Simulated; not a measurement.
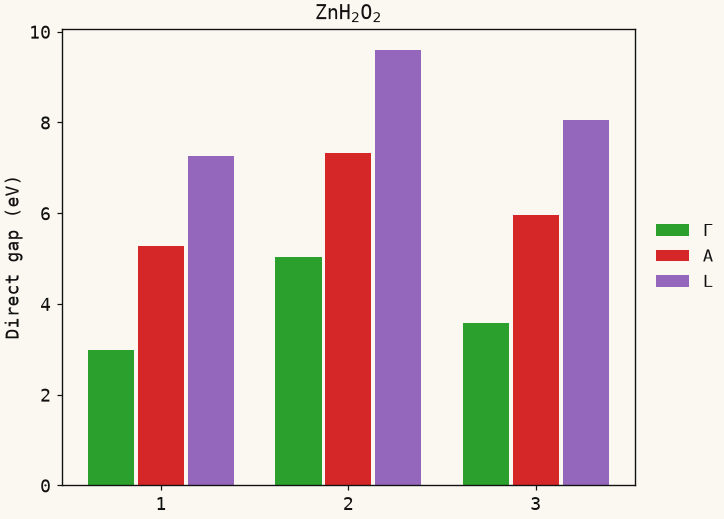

Direct gap at each named k point, by several methods on one cell of ZnH2O2, space group C2/m, 5 atoms in the primitive cell, relaxed with r2SCAN+rVV10, then under −4.85 % uniaxial x strain; a = 3.06 Å, b = 3.06 Å, c = 4.52 Å, α = 89.93°, β = 89.93°, γ = 62.50°. All runs are without spin-orbit coupling and carry no moments. Points keep the names that they have in the unstrained cell. The names follow the standardised cell of this lattice; in reduced coordinates of the cell that was run, A is (0, 0, 0.5) and L is (0.5, 0.5, 0.5). The cell is at 12 GPa in PBE. The smallest gap is indirect or lies off these points.

Question: Which column is which method? They are HSE06, r2SCAN and PBE.

Answer: 1 is PBE; 2 is HSE06; 3 is r2SCAN.

| method | program | Γ (eV) | A (eV) | L (eV) |
| --- | --- | --- | --- | --- |
| PBE | unnamed code | 2.99 | 5.28 | 7.26 |
| r2SCAN | unnamed code | 3.59 | 5.96 | 8.05 |
| HSE06 | unnamed code | 5.04 | 7.33 | 9.59 |

Question: Does HSE06 open these direct gaps by one amount over PBE?

Answer: The shifts are +2.05 eV at Γ, +2.05 eV at A and +2.33 eV at L, and at points that aren't plotted +2.76 eV (K), +2.45 eV (H) and +2.14 eV (M): over the named points that both runs hold, a spread of 0.71 eV on a mean of 2.30 eV, so one shift doesn't describe them.

Settings. PBE: built-in PAW set, 12×12×6 k mesh, 420 eV cutoff, Fermi-Dirac smearing of 0.02 eV. r2SCAN: built-in PAW set, 12×12×6 k mesh, 500 eV cutoff, fixed occupations. HSE06: built-in PAW set, 6×6×4 k mesh, 420 eV cutoff, fixed occupations.

The cell comes from a database of computed structures, and whether it is the stable form of this composition wasn't checked. LDA, GGA and most meta-GGA functionals understate gaps. r2SCAN and HSE06: the PAW data sets were made with another functional. Over all k points computed the smallest gap is 2.74 eV in PBE, 3.34 eV in r2SCAN and 4.72 eV in HSE06. The names follow the standardised cell of this lattice; in reduced coordinates of the cell that was run, K is (0.333, 0.667, 0), H is (0.333, 0.667, 0.5) and M is (0.5, 0.5, 0).

Wall-clock times with 5 atoms in the input: PBE single point, 3.5 s; r2SCAN single point, 7.2 s; HSE06 single point, 44 s. They ran on 4 threads of Arm Neoverse V1. Launch command: `dft run input.yaml --threads 4 --pin off --max-ram 4608MiB --backend cpu --events-out ev --progress --plain --runs-dir out`. This isn't a like-for-like benchmark. The hosts were shared, and the program was a development build.
